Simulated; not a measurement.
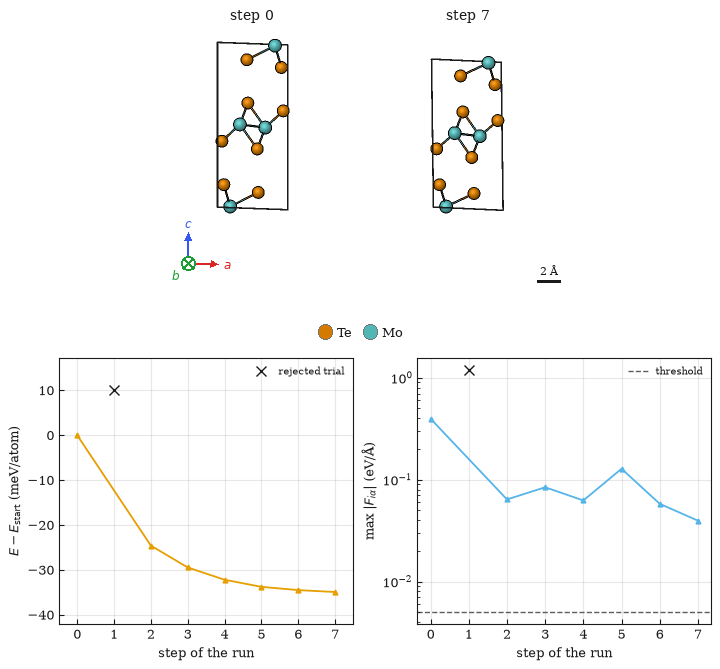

First and last geometry of a relaxation of crystalline Te2Mo (set up in Pm), with the history of the run. Style: ball-and-stick. Shown: the cell of the calculation, along the b axis.

Theory: DFT LDA, scalar-relativistic, plane waves, PAW. Set-up: plane-wave cutoff 420 eV; k-point mesh 6 × 10 × 4; occupations gaussian; smearing width 0.1 eV; no spin polarisation; cell and atoms relaxed; force threshold 0.005 eV/Å; at most 80 steps.

Read the history and describe the run.

Answer. The run was cut off at its time limit before it had confirmed the relaxation, so the last structure need not be the relaxed one. Over 6 accepted moves (7 points after the start) the energy falls by 34.9 meV per atom. The largest force component goes from 0.4 to 0.04 eV/Å. Pressure: −4.56 GPa at the start and −0.02 GPa at the end. The line search rejected the trial step at point 1 of the run, counted from 0. A Te atom moves most relative to the cell: 0.21 Å along +c. Largest moves by element: Te 0.21 Å, Mo 0.02 Å. The drawn cell changes as follows: a 6.346 → 6.289 Å (−0.9 %), b 3.494 → 3.441 Å (−1.5 %), c 14.866 → 13.356 Å (−10.2 %), β 92.1° → 93.3°; the volume changes by −12.4 %. Near-neighbour distances that change, for instance: Mo–Te 2.823 → 2.759 Å, Mo–Te 2.836 → 2.781 Å, Mo–Mo 2.890 → 2.857 Å, Mo–Te 2.711 → 2.680 Å. Within 0.06 Å the space group is P2_1/m at the start and P2_1/m at the end; at a tighter tolerance small leftover displacements or strains of the cell lower it.

Limits of the set-up: layers or molecules are held without a dispersion correction, so any spacing between them is unreliable.
